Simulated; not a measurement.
# TiSi2 (Cmcm): further runs, part 2 of 2

## Step 4: Relaxation of cell and atoms, r2SCAN, target pressure 5 GPa, at which the enthalpy is minimised

File input.yaml:

```yaml
crystal:
  lattice:
    - [1.765105025, -6.759281535, 0.0]
    - [1.765105025, 6.759281535, 0.0]
    - [0.0, 0.0, 3.56517397]
  atoms:
    - { symbol: Ti, position: [0.10311808, 0.89688192, 0.25] }
    - { symbol: Ti, position: [0.89688192, 0.10311808, 0.75] }
    - { symbol: Si, position: [0.75031482, 0.24968518, 0.25] }
    - { symbol: Si, position: [0.24968518, 0.75031482, 0.75] }
    - { symbol: Si, position: [0.44174855, 0.55825145, 0.25] }
    - { symbol: Si, position: [0.55825145, 0.44174855, 0.75] }
hamiltonian:
  xc: r2scan
  pseudopotentials: { kind: paw }
kpoints:
  mp_grid: { grid: [8, 8, 8] }
scf:
  occupations: { method: fermi_dirac, width: 0.05 }
output:
  forces: true
  stress: true
  eigenvalues: true
  write_density: true
  write_potential: true
  elf: true
  volumetric_format: npy
relax:
  f_tol: 0.01
  max_steps: 40
  cell: { stress_tol: 0.05, p_target: 5.0 }
```

Started as:

```console
dft run input.yaml --threads 2 --pin off --max-ram 5632MiB --backend cpu --events-out ev --progress --plain --runs-dir out
```

Run time: 77 s. Hardware: 2 threads of Arm Neoverse V2, shared host; peak memory 0.9 GiB.

It converged, with:

| Item | Value |
| --- | --- |
| Free energy | -7568.2846 eV |
| Relaxed volume | 13.66 Å³/atom |
| Relaxed cell | a = 6.860 Å, b = 6.860 Å, c = 3.535 Å, α = 90.00°, β = 90.00°, γ = 150.47° |
| Space group after relaxing (to 0.05 Å) | Cmcm (No. 63) |
| Energy change on relaxing (the enthalpy is what falls) | +7.4 meV/atom |
| Ionic steps | 5 |
| Pressure after relaxing | 5.0 GPa |
| Band gap on the k mesh | none (metal or under the smearing width) |

Step by step:
```csv
step,energy change (eV),largest force (eV/Å),volume (Å³)
1,0.0000,0.0221,85.07
2,0.0617,0.0186,81.51
3,0.0431,0.0055,82.02
4,0.0439,0.0013,81.99
5,0.0446,0.0014,81.99
```

Final structure:
```
CELL_PARAMETERS angstrom
1.74807 -6.63332 0.00000
1.74807 6.63332 0.00000
0.00000 0.00000 3.53529
ATOMIC_POSITIONS crystal
Ti 0.10235 0.89765 0.25000
Ti 0.89765 0.10235 0.75000
Si 0.75044 0.24956 0.25000
Si 0.24956 0.75044 0.75000
Si 0.44055 0.55945 0.25000
Si 0.55945 0.44055 0.75000
```

Levels at points of the mesh, in eV from the Fermi level:
```csv
k point,band 17,band 18,band 19,band 20,band 21,band 22,band 23,band 24
"(0.00, 0.00, 0.00)",-2.33,-2.33,-2.16,0.42,0.84,0.95,1.04,1.35
"(0.00, 0.00, -0.50)",-1.79,-1.79,-0.07,-0.07,1.07,1.07,1.54,1.54
"(0.00, -0.50, 0.00)",-1.95,-1.53,-0.70,-0.68,-0.63,1.35,1.71,1.89
"(0.00, -0.50, -0.50)",-3.50,-3.50,-2.76,-2.76,1.99,1.99,2.20,2.20
"(-0.50, -0.50, 0.00)",-2.80,-2.20,-1.25,0.33,0.66,0.71,0.96,1.54
"(-0.50, -0.50, -0.50)",-2.35,-2.35,-1.02,-1.02,0.67,0.67,1.93,1.93
```

The maps below are laid out on the conventional cell.

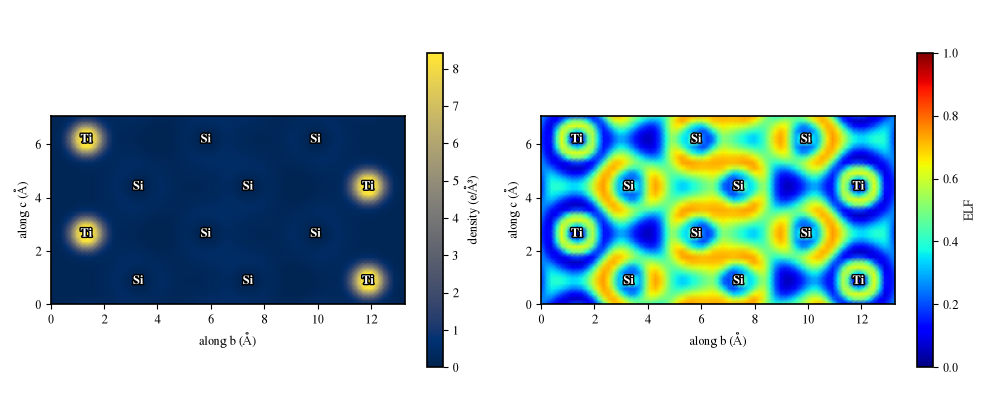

Density (left) and ELF (right) in the bc plane at x = 0.000 (fractional), which holds Ti and Si. Only atoms in the plane are labelled; the density scale stops at 8.42 e/Å³. Both are smooth pseudo-fields of the valence electrons: close to the nuclei they are not physical.

Maxima of ELF: 0.78 beside Si, off the lines to its neighbours, 1.0 Å from Si; 0.77 on the Si–Si line, 1.2 Å from Si.

Caveat: the plane-wave basis is chosen anew once the cell has moved, so the energies of steps on either side of that aren't comparable; the PAW data sets come from PBE, with cores solved anew for the run's functional, which leaves a small shift of forces and pressure.

## Step 5: Relaxation of cell and atoms, r2SCAN, target pressure 10 GPa, at which the enthalpy is minimised

input.yaml, as its differences from that of step 4:

```diff
@@ -23,6 +23,2 @@
   eigenvalues: true
-  write_density: true
-  write_potential: true
-  elf: true
-  volumetric_format: npy
 relax:
@@ -30,2 +26,2 @@
   max_steps: 40
-  cell: { stress_tol: 0.05, p_target: 5.0 }
+  cell: { stress_tol: 0.05, p_target: 10.0 }
```

Potentials or basis: built-in PAW.

Started as:

```console
dft run input.yaml --threads 2 --pin off --max-ram 5632MiB --backend cpu --events-out ev --progress --plain --runs-dir out
```

Standard output:

```text
Warning: RAYON_NUM_THREADS=2 ignored (pool sized by the plan → 2); use --threads N
Engine: dft, aarch64-unknown-linux-gnu
Pseudopotentials: kind: paw
Pseudopotential: Ti, paw, valence charge 12, recommended cutoff 500 eV (meta_gga), Ti.paw
Pseudopotential: Si, paw, valence charge 4, recommended cutoff 500 eV (meta_gga), Si.paw
Functional definition: r2SCAN
  parameter k0 = 0.174
  parameter k1 = 0.065
  parameter a1 = 4.9479
  exchange = r2scan_x(k0 = k0, k1 = k1, a1 = a1)
  correlation = r2scan_c
Crystal: 6 atoms, lattice volume = 85.071 Å³
Basis set: ecut = 500 eV, 2175 PW (Γ), exchange–correlation on 216×216×108 points (64 copies of the dense FFT grid, shifted against one another)
Bands: 26, of which v1, the nominal top of the filled ones, is band 20 counted from 1 (19 counted from 0)
Symmetry: 8 space group operations
Space group: Cmcm (ITA 63), of the structure as read, at distance tolerance 4.4e-5 Å
k-points: 105 of 512
Non-local potential: Ti, projectors of the file, l = 0: 3, l = 1: 2, l = 2: 3, l = 3: 1
Non-local potential: Si, projectors of the file, l = 0: 2, l = 1: 2, l = 2: 2
PAW form: soft (Blöchl's): semilocal exchange-correlation on the pseudo side does not see the compensation charge
PAW frozen core: Ti, regenerated for the run's functional (the file was generated under x = pbe(κ = 0.804, μ = 0.2195149727645171), c = pbe(β = 0.06672455060314922))
PAW frozen core: Si, regenerated for the run's functional (the file was generated under x = pbe(κ = 0.804, μ = 0.2195149727645171), c = pbe(β = 0.06672455060314922))
PAW one-centre angular grid: Ti, 590 points (default); XC on 160 Gauss nodes
PAW one-centre angular grid: Si, 302 points (default); XC on 160 Gauss nodes
Initial density: superposition of atomic densities (neutral atoms: chi_scale 0, normalization atom), corrected by the library's trained network
Initial wavefunctions: pseudopotential atomic-orbital guess
Functional: x = r2scan, c = r2scan; τ floored in thin density (d = 2e-4 eV/Å³)
SCF iter   1: F=—  HF=-7568.191257 eV  |F-HF|=—  |Δ(HF+E_count)|=         —  Δρ=8.75e-3  dr2=4.57e-2  dr2_τ=5.60e-2  ethr=1.77e-3  ⟨swp⟩=6.3  Hψ=14027  notcnv=0
preconditioner: auto → Kerker (q_TF=auto, 2.406 Å⁻¹)  [metal: Δε(μ)=0.041 eV  Ē_g=6.958 eV  σ=0.050 eV  W_gap=0.20  n_scr=18 (ndim 8)  ℏωp=19.7 eV  f_vac=0.000  D(μ)=1.30/eV (n_scr^D=2)]
SCF iter   2: F=—  HF=-7568.327662 eV  |F-HF|=—  |Δ(HF+E_count)|=   1.36e-1  Δρ=4.30e-3  dr2=1.37e-2  dr2_τ=7.99e-4  ethr=1.14e-4  ⟨swp⟩=2.3  Hψ=6265  notcnv=0  defer=27
SCF iter   3: F=—  HF=-7568.328814 eV  |F-HF|=—  |Δ(HF+E_count)|=   1.15e-3  Δρ=2.49e-3  dr2=4.32e-3  dr2_τ=7.16e-5  ethr=3.42e-5  ⟨swp⟩=1.0  Hψ=2704  notcnv=0  defer=27
SCF iter   4: F=—  HF=-7568.329256 eV  |F-HF|=—  |Δ(HF+E_count)|=   4.42e-4  Δρ=2.44e-4  dr2=4.15e-5  dr2_τ=1.44e-6  ethr=1.08e-5  ⟨swp⟩=2.1  Hψ=3944  notcnv=0  defer=27
SCF iter   5: F=—  HF=-7568.329233 eV  |F-HF|=—  |Δ(HF+E_count)|=   2.27e-5  Δρ=5.05e-5  dr2=2.29e-6  dr2_τ=7.57e-8  ethr=1.04e-7  ⟨swp⟩=2.4  Hψ=4441  notcnv=0  defer=27
SCF iter   6: F=—  HF=-7568.329234 eV  |F-HF|=—  |Δ(HF+E_count)|=   7.53e-7  Δρ=1.15e-5  dr2=1.33e-7  dr2_τ=3.19e-9  ethr=5.73e-9  ⟨swp⟩=2.0  Hψ=3920  notcnv=0  defer=27
SCF iter   7: F=-7568.329234 eV  HF=-7568.329234 eV  |F-HF|=1.15e-9  |Δ(HF+E_count)|=   6.27e-8  Δρ=2.92e-6  dr2=6.69e-9  dr2_τ=4.16e-10  ethr=2.50e-10  ⟨swp⟩=5.8  Hψ=10947  notcnv=0
SCF 1 converged in 7 iterations: F = -7568.329234 eV  dr2 = 6.69e-9
[... 55 lines left out ...]
SCF iter   4: F=—  HF=-7568.168755 eV  |F-HF|=—  |Δ(HF+E_count)|=   7.99e-9  Δρ=1.97e-6  dr2=4.53e-9  dr2_τ=5.12e-10  ethr=2.82e-10  ⟨swp⟩=2.8  Hψ=4711  notcnv=0
SCF iter   5: F=—  HF=-7568.168755 eV  |F-HF|=—  |Δ(HF+E_count)|=   2.35e-9  Δρ=4.70e-7  dr2=4.12e-10  dr2_τ=4.30e-11  ethr=1.13e-11  ⟨swp⟩=2.0  Hψ=4158  notcnv=0
SCF iter   6: F=-7568.168755 eV  HF=-7568.168755 eV  |F-HF|=1.46e-11  |Δ(HF+E_count)|=  9.46e-11  Δρ=2.61e-7  dr2=4.71e-11  dr2_τ=3.07e-12  ethr=1.00e-12  ⟨swp⟩=2.9  Hψ=9931  notcnv=0
SCF 6 converged in 6 iterations: F = -7568.168755 eV  dr2 = 4.71e-11
relax step   6: F+E_penalty+E_count = -7568.16875461 eV  Δ(F+E_penalty+E_count) = +1.240e-3 eV  max|allowed force component| = 2.197e-3 eV/Å  Δτ_max = 0.0000 Å  P = +9.989 GPa  Ω = 79.487 Å³  stress off target by 1.47e-2 GPa  SCF on the basis re-selected at this cell (its energy is not comparable with the rows above)  (6 SCF iters)
basis re-selected at this cell: Δ(F+E_penalty+E_count) = +1.240e-3 eV, ΔP = -0.008 GPa vs the last step (what re-selecting the basis moved, of the pressure what is left beyond the Pulay correction that the steps carried, after the strain that the cell walked since its last selection, with what the two solves' SCF thresholds leave and, on support functions, any second-order correction that the steps lacked; it is no measure of the basis error at this ecutwfc). The dense FFT grid was sized anew with the basis: this SCF ran on 50×50×27 points, the steps before it on 54×54×27, so part of this shift can come from that change (see relax.cell in the input reference). This SCF's stress stands 1.47e-2 GPa from its target on what of the cell is left free (relax.cell.stress_tol is 5.00e-2 GPa) and its largest allowed force component is 2.20e-3 eV/Å (relax.f_tol is 1.00e-2 eV/Å): within both
SCF converged after 6 iterations
Free energy (F): -7568.168755 eV
Harris-Foulkes:  -7568.168755 eV  (|F-HF|=1.46e-11)
Internal energy: -7568.158350 eV  (E = F + TS)
E sigma→0 (E₀):  -7568.163552 eV
Entropy (-TS):   -0.010405 eV (-1.734 meV/atom)
Fermi energy:    14.105805 eV
--- Per-component energies (eV) ---
  E_band       = -213.880617
  E_kinetic    = 731.420984
  E_local      = -1991.782429  (includes V_loc(G=0)·N_el)
  E_nonlocal   = 114.597288
  E_hartree    = 880.130871
  E_xc         = -403.064217
  E_vxc        = -481.828524  (∫ρ·V_xc dr)
  E_paw        = -4193.569690  (= ΣΔE_a)
  E_vpaw       = -373.721860  (= ΣTr[D̂ρ^β])
  E_aug_tail   = 0.000203  (compensation charges beyond the density's cutoff)
  E_vtau       = 27.171685  (kinetic-family band-sum trace: ∫τ·v_τ [+ j·A + Jᵃ·Aᵃ] dr)
  E_ewald      = -2705.078713
  E_core_change = -0.812646  (= ΣΔE_core)
  E_smearing   = -0.010405  (= −TS)
  E_closure    = 0.000000  (closes the sum)
  Σ components = -7568.168755   (vs F -7568.168755, Δ=0.00e0)
--- Forces (eV/Å), atoms counted from 1 ---
  atom   1  Ti    -0.00000000     0.00003555     0.00000000
  atom   2  Ti     0.00000000    -0.00003555     0.00000000
  atom   3  Si    -0.00000000    -0.00063454     0.00000000
  atom   4  Si     0.00000000     0.00063454     0.00000000
  atom   5  Si     0.00000000    -0.00219653     0.00000000
  atom   6  Si    -0.00000000     0.00219653     0.00000000
  max |Σ_I F_I| component: 1.37e-17 eV/Å
--- Stress (GPa, compression-positive) ---
        9.991051      -0.000000       0.000000
       -0.000000       9.985280       0.000000
        0.000000       0.000000       9.992132
  P = ⅓ Tr σ = 9.9895 GPa (99.895 kbar)
--- Band table (eV; the first three rows and the last of 105) ---
  k-point 0: bands = ["-44.9329", "-44.9164", "-20.2815", "-20.2280", "-20.2187", "-20.1968", "-20.1845", "-20.1460", "-0.2763", "2.4486", "4.5915", "10.3377", "10.4999", "10.7268", "11.2381", "11.2734", "11.7198", "11.7589", "11.9767", "14.4929", "14.9561", "15.0534", "15.2751", "15.4331", "15.5970", "16.5968"]
  k-point 1: bands = ["-44.9315", "-44.9163", "-20.2789", "-20.2425", "-20.2167", "-20.1965", "-20.1950", "-20.1461", "-0.0723", "2.6170", "4.7754", "8.6230", "9.8589", "10.8301", "11.1482", "11.7218", "11.8034", "11.8995", "12.4474", "14.1243", "14.5106", "14.7966", "15.7900", "16.1052", "16.1881", "16.2758"]
  k-point 2: bands = ["-44.9279", "-44.9163", "-20.2805", "-20.2746", "-20.2115", "-20.2105", "-20.1960", "-20.1508", "0.5306", "3.1196", "5.1757", "6.7983", "8.1791", "10.4871", "11.0819", "11.6006", "12.0215", "12.1044", "13.5647", "13.6049", "14.2869", "14.5958", "15.6916", "16.3675", "16.4682", "16.6201"]
  k-point 104: bands = ["-44.9195", "-44.9195", "-20.3163", "-20.3163", "-20.1998", "-20.1998", "-20.1797", "-20.1797", "3.2517", "3.2517", "4.0586", "4.0586", "10.1952", "10.1952", "10.2886", "10.2886", "11.6503", "11.6503", "13.0413", "13.0413", "14.8745", "14.8745", "16.0878", "16.0878", "16.9422", "16.9422"]
--- Relaxed structure (5 steps of the walk, 5 accepted, 1 SCFs on fresh bases) ---
  F+E_penalty+E_count = -7568.16875461 eV   max|allowed force component| = 2.197e-3 eV/Å   (the final SCF, on the basis selected at the relaxed cell)
  cell:  # Å, volume = 79.4867 Å³
    - [1.733761584021268, -6.532739921693373, 0.0]
    - [1.733761584021268, 6.532739921693373, 0.0]
    - [0.0, 0.0, 3.508970274093165]
  atoms:
    - { symbol: Ti, position: [0.10171887917234679, 0.8982811208276531, 0.24999999999999997] }
    - { symbol: Ti, position: [0.8982811208276531, 0.10171887917234679, 0.7499999999999999] }
    - { symbol: Si, position: [0.7505159066215807, 0.2494840933784192, 0.24999999999999997] }
    - { symbol: Si, position: [0.2494840933784192, 0.7505159066215807, 0.7499999999999999] }
    - { symbol: Si, position: [0.43963216611110617, 0.5603678338888937, 0.24999999999999997] }
    - { symbol: Si, position: [0.5603678338888937, 0.43963216611110617, 0.7499999999999999] }
```

Run time: 86 s. Hardware: 2 threads of Arm Neoverse V2, shared host; peak memory 0.89 GiB.

What came out:

* Free energy: -7568.1688 eV
* Relaxed volume: 13.25 Å³/atom
* Relaxed cell: a = 6.759 Å, b = 6.759 Å, c = 3.509 Å, α = 90.00°, β = 90.00°, γ = 150.27°
* Space group after relaxing (to 0.05 Å): Cmcm (No. 63)
* Energy change on relaxing (the enthalpy is what falls): +26.7 meV/atom
* Ionic steps: 6
* Pressure after relaxing: 10.0 GPa
* Band gap on the k mesh: none (metal or under the smearing width)

Forces on the atoms (eV/Å):
```
Ti   0.000  0.000  0.000
Ti   0.000  0.000  0.000
Si   0.000 -0.001  0.000
Si   0.000  0.001  0.000
Si   0.000 -0.002  0.000
Si   0.000  0.002  0.000
```

Step by step:
| step | energy change (eV) | largest force (eV/Å) | volume (Å³) |
| --- | --- | --- | --- |
| 1 | 0.0000 | 0.0221 | 85.07 |
| 2 | 0.2506 | 0.0283 | 78.29 |
| 3 | 0.1495 | 0.0166 | 79.65 |
| 4 | 0.1585 | 0.0044 | 79.50 |
| 5 | 0.1592 | 0.0021 | 79.49 |
| 6 | 0.1605 | 0.0022 | 79.49 |

Final structure:
```
CELL_PARAMETERS angstrom
1.73376 -6.53274 0.00000
1.73376 6.53274 0.00000
0.00000 0.00000 3.50897
ATOMIC_POSITIONS crystal
Ti 0.10172 0.89828 0.25000
Ti 0.89828 0.10172 0.75000
Si 0.75052 0.24948 0.25000
Si 0.24948 0.75052 0.75000
Si 0.43963 0.56037 0.25000
Si 0.56037 0.43963 0.75000
```

Levels at points of the mesh, in eV from the Fermi level:
| k point | band 18 | band 19 | band 20 | band 21 | band 22 | band 23 |
| --- | --- | --- | --- | --- | --- | --- |
| (0.00, 0.00, 0.00) | -2.35 | -2.13 | 0.39 | 0.85 | 0.95 | 1.17 |
| (0.00, 0.00, -0.50) | -1.85 | -0.07 | -0.07 | 1.25 | 1.25 | 1.57 |
| (0.00, -0.50, 0.00) | -1.46 | -0.73 | -0.69 | -0.68 | 1.42 | 1.79 |
| (0.00, -0.50, -0.50) | -3.50 | -2.85 | -2.85 | 2.05 | 2.05 | 2.27 |
| (-0.50, -0.50, 0.00) | -2.22 | -1.27 | 0.29 | 0.65 | 0.66 | 0.98 |
| (-0.50, -0.50, -0.50) | -2.46 | -1.06 | -1.06 | 0.77 | 0.77 | 1.98 |

Caveat: the plane-wave basis is chosen anew once the cell has moved, so the energies of steps on either side of that aren't comparable; the PAW data sets come from PBE, with cores solved anew for the run's functional, which leaves a small shift of forces and pressure.

## Step 6: Overview

```csv
cell,target pressure (GPa),gap on the mesh (eV),pressure (GPa)
relaxed,0,none,0.0
relaxed to 2 GPa,2,none,2.0
relaxed to 5 GPa,5,none,5.0
relaxed to 10 GPa,10,none,10.0
```

Alike in all rows: task relaxation of cell and atoms; level r2SCAN; potentials or basis built-in PAW; no spin polarisation; k mesh 8 × 8 × 8; cutoff (eV) 500; smearing fermi-dirac 0.05 eV.

Caveats: the plane-wave basis is chosen anew once the cell has moved, so the energies of steps on either side of that aren't comparable; the PAW data sets come from PBE, with cores solved anew for the run's functional, which leaves a small shift of forces and pressure.

Absolute energies hang on the potentials; compare differences alone.
